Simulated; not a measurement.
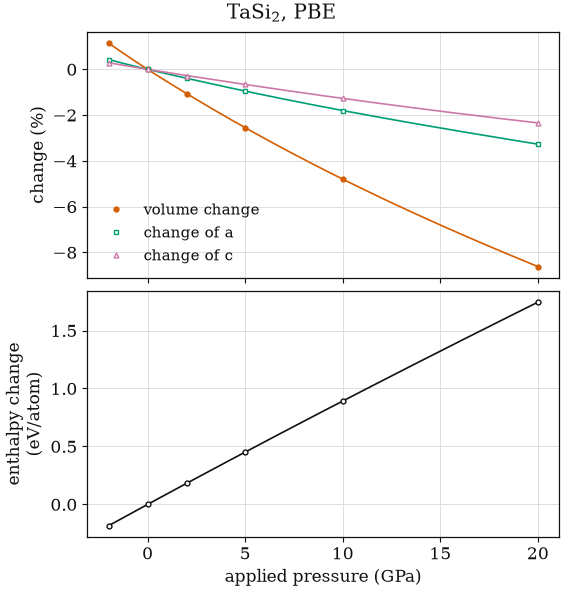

Computed with an electronic-structure code: volume, enthalpy and cell of a crystal along a series of hydrostatic pressures at zero temperature, keeping its symmetry; changes are against the given cell; the k mesh follows the cell and the gap; plane waves with PAW datasets, Γ-centred k mesh; energies extrapolated to zero smearing. Level: PBE, no spin polarisation.

```csv
setting,value
wave cutoff,420 eV
occupations,Gaussian
k mesh at zero pressure,9×9×6
smearing width at zero pressure,0.1 eV
```

Cell as given: a = 4.805 Å, b = 4.805 Å, c = 6.599 Å, α = 90.00°, β = 90.00°, γ = 120.00°; 9 atoms.

**Figure.** Volume change, change of a, change of c and enthalpy change against applied pressure for TaSi₂, space group P6_422 (No. 181).

The change of b equals the change of a.

The volume change falls from 1.15 % at applied pressure −2 GPa to −8.62 % at 20 GPa. The change of a falls from 0.43 % at applied pressure −2 GPa to −3.27 % at 20 GPa. The change of c falls from 0.29 % at applied pressure −2 GPa to −2.34 % at 20 GPa. The enthalpy change rises from −0.18 eV/atom at applied pressure −2 GPa to 1.75 eV/atom at 20 GPa. The solid is metallic at every point.

Time and hardware: 6 timed runs behind this (inputs of 9 atoms) took 52 to 88 s of wall time each (median 56 s), on 2 threads of AMD EPYC 7R43 (Zen 3), where recorded. Among them: PBE cell relaxation, 88 s. Some hosts were shared with other jobs. The program was a development build.
